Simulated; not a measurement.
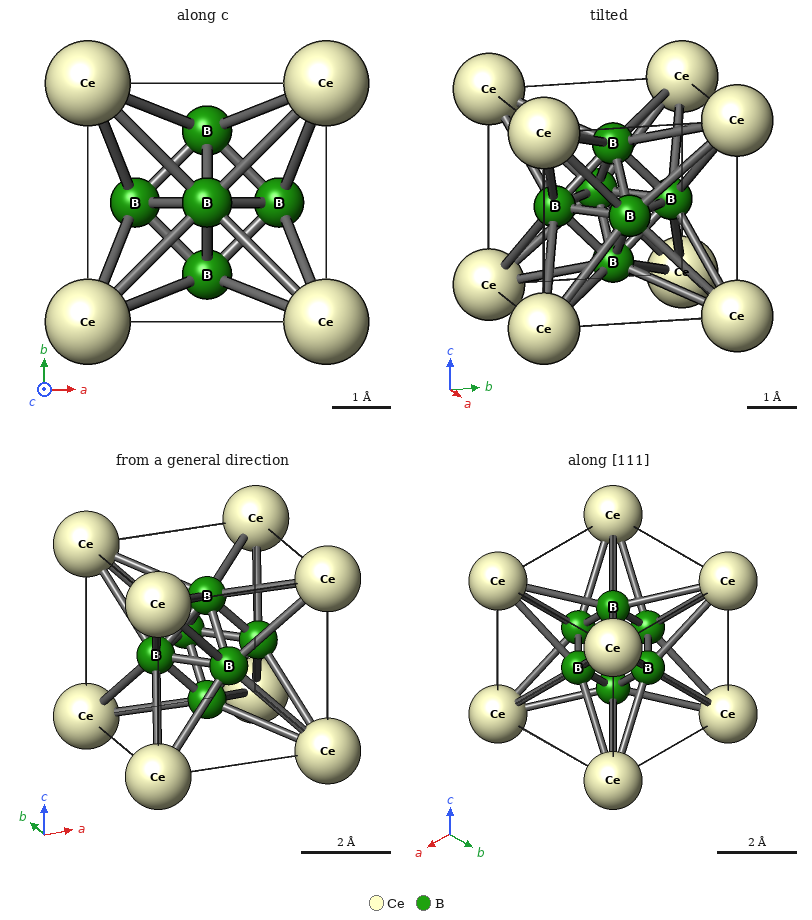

Drawn in the ball-and-stick manner and seen along the c axis, slightly off an axis, from a general direction and along [111]. The conventional unit cell is outlined; an atom on or near a face, edge or corner is repeated at each equivalent position.

The bonds drawn are B–B up to 1.95 Å, B–Ce up to 3.74 Å (cut-off distances).

**Read off the composition.**

CeB6. The cell holds 1 Ce, 6 B, counting shared atoms by their share.

**What space-group symmetry does the structure have?**

Pm-3m (No. 221), with Ce on 1a and B on 6f.

**To which structure type does it belong?**

CaB₆ type.

Shown is a measured structure from the Crystallography Open Database, scaled to 99.4 % of the listed volume, as it stood before any relaxation. It was run through an electronic-structure code as a DFT input.

The run behind this (7 atoms in its input) needed 36 s of wall time on one thread (processor not recorded). The program was a development build.
